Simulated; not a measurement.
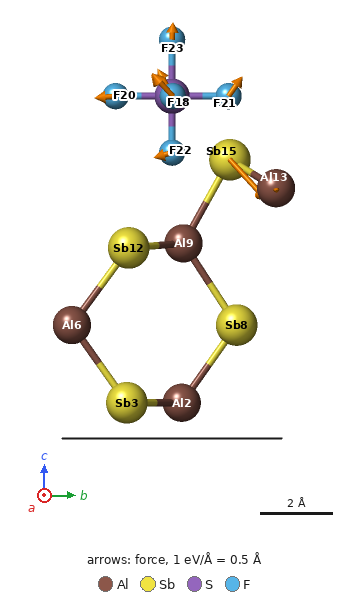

Starting geometry of a slab of composition Al8Sb8SF6 (cut from the F-43m phase) with the computed forces as orange arrows. Style: ball-and-stick. Shown: the cell of the calculation, outlined in the plane, without the vacuum (origin shifted), along the a axis.

Case: 1 SF6 a cell, donor, over a hollow Sb-Al-Sb site. The slab is the (1 1 0) face of AlSb with SF6 on it. 8 atoms are held fixed.

Method: DFT PBE+D3(BJ), scalar-relativistic, plane waves, PAW. (plane-wave cutoff 420 eV; k-point mesh 2 × 3 × 1; occupations gaussian; smearing width 0.05 eV; no spin polarisation; dipole correction; atoms relaxed in a fixed cell; force threshold 0.04 eV/Å; at most 100 steps)

> What follows when this structure is relaxed?

It isn't relaxed: the largest force vector, on a Sb atom, is 3.74 eV/Å. The final displacements follow the starting forces only in part (cosine between the two patterns 0.42). Over 15 accepted moves (17 points after the start) the energy falls by 3.128 eV per cell of the calculation. The largest force component left free by the constraints goes from 2.3 to 0.022 eV/Å. 2 steps only repeated the SCF at the same geometry. The atom that moves furthest is an F atom (1.83 Å at 48° to the normal (+c side)). By element the largest moves are F 1.83 Å, S 1.79 Å, Sb 0.01 Å, Al 0.01 Å. The lattice vectors keep their values. Near-neighbour distances that change, for instance: F–S 1.580 → 1.614 Å, F–S 1.580 → 1.594 Å, Al–Sb 2.729 → 2.733 Å, Al–Sb 2.651 → 2.647 Å. Cost: 7.6 min on 4 threads of Arm Neoverse V2 (shared host), peak memory 2.9 GiB.

Limits of the set-up: the periodic images lie only 6.1 Å apart, so the values are limited by the cell's size.
